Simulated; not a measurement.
**Al8O: 5 runs along one coordinate**

System: Al8O (defect cell, 9 atoms in the cell).
Method: DFT PBE+D3(BJ), scalar-relativistic, plane waves, PAW, PAW set soft_1, no spin polarisation.

The 5 runs differ only in the geometry, by a shift of atoms along one path in a fixed cell. The shift s is measured from run 3: O9 moves along the Cartesian direction (0.00, 0.00, −1.00). The structure derives from a Materials Project entry.

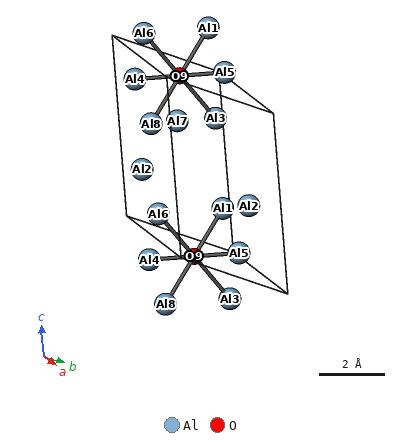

Figure 1. The structure of run 3 (ball-and-stick view of the cell of the calculation, seen slightly off an axis; atoms are numbered from 1 in the order of the input).

### Input of run 3
```yaml
crystal:
  lattice:
    - [-1.4017850509, 2.4279629295, -4.6750895444]
    - [-1.4017850509, 2.4279629295, 4.6750895444]
    - [5.6071402037, -1.0e-10, 0.0]
  atoms:
    - { symbol: Al, position: [0.7916666667, 0.5416666667, 0.3333333333] }
    - { symbol: Al, position: [0.2916666667, 0.0416666667, 0.3333333333] }
    - { symbol: Al, position: [0.7916666667, 0.5416666667, 0.8333333333] }
    - { symbol: Al, position: [0.2916666667, 0.0416666667, 0.8333333333] }
    - { symbol: Al, position: [0.2083333333, 0.4583333333, 0.1666666667] }
    - { symbol: Al, position: [0.7083333333, 0.9583333333, 0.1666666667] }
    - { symbol: Al, position: [0.2083333333, 0.4583333333, 0.6666666667] }
    - { symbol: Al, position: [0.7083333333, 0.9583333333, 0.6666666667] }
    - { symbol: O, position: [0.7499650415, 0.2499650415, 0.999930083] }
basis:
  ecutwfc: 420
kpoints:
  mp_grid: { grid: [8, 8, 8] }
hamiltonian:
  xc: pbe
  pseudopotentials: { kind: paw, paw: { folder: soft_1 } }
  dispersion: d3bj
scf:
  occupations: { method: gaussian, width: 0.15 }
output:
  forces: true
  stress: true
  eigenvalues: true
  write_density: true
  write_potential: true
  elf: true
  volumetric_format: npy
```

Command:
```bash
dft run input.yaml --threads 4 --pin off --max-ram 8192MiB --backend cpu --events-out ev --progress --plain --runs-dir out
```

Run 2 differs from it as follows:
```diff
-    - { symbol: O, position: [0.7499650415, 0.2499650415, 0.999930083] }
+    - { symbol: O, position: [0.7082983748, 0.2916317082, 0.999930083] }
```

### Results, with one run withheld

```csv
run,shift s of O9 (Å),"free energy per atom, from the lowest run given (meV)",force along the path (eV/Å)
1,−0.7792,82.91,1.706
2,−0.3896,?,?
3,0.0000,0.00,0.000
4,0.3896,19.03,−0.977
5,0.7792,82.91,−1.706
```

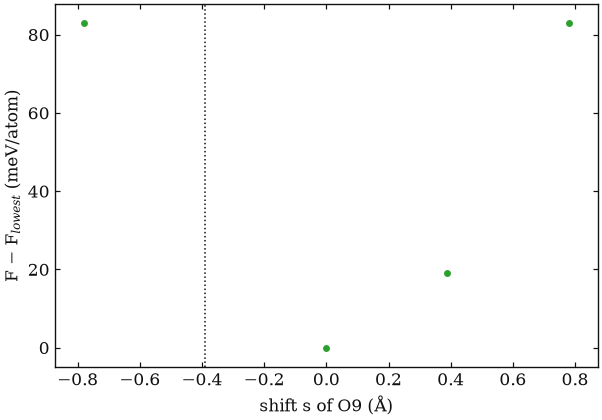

Figure 2. Free energy per atom of the runs given; the dotted line marks run 2.

Fit the runs given and predict run 2.

A quadratic polynomial in the coordinate, fitted to the 4 runs given, misses them by at most 0.99 meV per atom. With x = s − 0.0974, it reads F = 0.53352 + 26.482 x + 137.57 x² (meV per atom). At run 2 it gives 20.26 meV per atom, and the run itself gives 19.03. The slope of the fit gives a force −dF/ds of 0.968 eV/Å along the path (summed over the atoms that move), and the printed forces give 0.977 eV/Å. The fit has its minimum at s = 0.0012 Å.

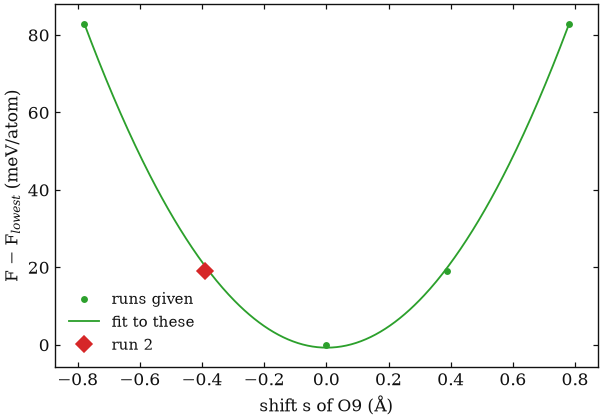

Figure 3. The fit and the withheld run.

### Output, shortened to warnings, some set-up lines, iterations and results (run 2)
```
Basis set: ecut = 420 eV, 2495 PW (Γ), exchange–correlation on 80×80×80 points (8 copies of the dense FFT grid, shifted against one another)
Symmetry: 2 space group operations
k-points: 150 of 512 (time reversal used)
Initial density: superposition of atomic densities (chi_scale 0.1, normalization cell, long waves kept (reshape's long-wave potential 0.19 eV rms))
[...]
SCF iter   1: F=—  HF=-4872.435259 eV  |F-HF|=—  |Δ(HF+E_count)|=         —  Δρ=7.50e-2  dr2=1.46e1  ethr=3.10e-3  ⟨swp⟩=7.0  Hψ=20267  notcnv=0
SCF iter   2: F=—  HF=-4870.412925 eV  |F-HF|=—  |Δ(HF+E_count)|=    2.02e0  Δρ=3.35e-2  dr2=4.32e0  ethr=3.10e-3  ⟨swp⟩=2.4  Hψ=8144  notcnv=0  defer=361
SCF iter   3: F=—  HF=-4869.282602 eV  |F-HF|=—  |Δ(HF+E_count)|=    1.13e0  Δρ=9.01e-3  dr2=2.97e-1  ethr=3.10e-3  ⟨swp⟩=2.8  Hψ=6618  notcnv=0  defer=357
SCF iter   4: F=—  HF=-4869.195721 eV  |F-HF|=—  |Δ(HF+E_count)|=   8.69e-2  Δρ=2.31e-3  dr2=1.02e-2  ethr=9.90e-4  ⟨swp⟩=2.6  Hψ=6342  notcnv=0  defer=344
SCF iter   5: F=—  HF=-4869.193173 eV  |F-HF|=—  |Δ(HF+E_count)|=   2.55e-3  Δρ=4.45e-4  dr2=1.41e-4  ethr=3.39e-5  ⟨swp⟩=2.7  Hψ=5843  notcnv=0  defer=344
SCF iter   6: F=—  HF=-4869.193139 eV  |F-HF|=—  |Δ(HF+E_count)|=   3.40e-5  Δρ=4.64e-5  dr2=4.53e-6  ethr=4.70e-7  ⟨swp⟩=2.2  Hψ=4596  notcnv=0  defer=344
SCF iter   7: F=—  HF=-4869.193137 eV  |F-HF|=—  |Δ(HF+E_count)|=   1.81e-6  Δρ=9.93e-6  dr2=1.04e-7  ethr=1.51e-8  ⟨swp⟩=2.3  Hψ=5079  notcnv=0  defer=344
SCF iter   8: F=-4869.193137 eV  HF=-4869.193137 eV  |F-HF|=3.06e-10  |Δ(HF+E_count)|=   2.89e-8  Δρ=1.10e-6  dr2=1.13e-9  ethr=3.33e-10  ⟨swp⟩=14.3  Hψ=24972  notcnv=0
SCF 1 converged in 8 iterations: F = -4869.193137 eV  dr2 = 1.13e-9
SCF converged after 8 iterations
Free energy (F): -4869.193137 eV
Harris-Foulkes:  -4869.193137 eV  (|F-HF|=3.06e-10)
Internal energy: -4869.151831 eV  (E = F + TS)
E sigma→0 (E₀):  -4869.172484 eV
Entropy (-TS):   -0.041306 eV (-4.590 meV/atom)
Fermi energy:    9.142503 eV
--- Per-component energies (eV) ---
  E_band       = 81.735829
  E_kinetic    = 366.962554
  E_local      = -503.837531  (includes V_loc(G=0)·N_el)
  E_nonlocal   = 134.255575
  E_hartree    = 245.030951
  E_xc         = -378.959421
  E_vxc        = -332.495417  (∫ρ·V_xc dr)
  E_paw        = -3919.723324  (= ΣΔE_a)
  E_vpaw       = -73.212299  (= ΣTr[D̂ρ^β])
  E_aug_tail   = 0.000762  (compensation charges beyond the density's cutoff)
  E_ewald      = -809.853021
  E_disp       = -3.028376  (pairwise vdW)
  E_smearing   = -0.041306  (= −TS)
  E_closure    = 0.000000  (closes the sum)
  Σ components = -4869.193137   (vs F -4869.193137, Δ=0.00e0)
--- Forces (eV/Å), atoms counted from 1 ---
  atom   1  Al     1.76242843     1.01753853     1.13208882
  atom   2  Al    -0.02868503    -0.01656131    -0.01755604
  atom   3  Al    -1.77311199     1.04999942     1.03089050
  atom   4  Al     0.02277018    -2.06055974     1.03089050
  atom   5  Al    -0.04860014     0.78521514    -0.83713538
  atom   6  Al     0.65571619    -0.43469653    -0.83713538
  atom   7  Al     0.05725388     0.03305554     0.19199341
  atom   8  Al    -0.67031771    -0.38700811    -0.71684641
  atom   9  O      0.02254537     0.01301657    -0.97720392
  max |Σ_I F_I| component: 1.39e-5 eV/Å
--- Stress (GPa, compression-positive) ---
        9.294979      -0.672655      -0.009235
       -0.672655      10.071694      -0.005332
       -0.009235      -0.005332       5.949705
  P = ⅓ Tr σ = 8.4388 GPa (84.388 kbar)
```

Timing: 5 timed runs behind this (PBE+D3(BJ) single point; inputs of 9 atoms) took 27 to 30 s of wall time each (median 28 s), on 4 threads of Arm Neoverse N1. The hosts were shared, and the program was a development build.
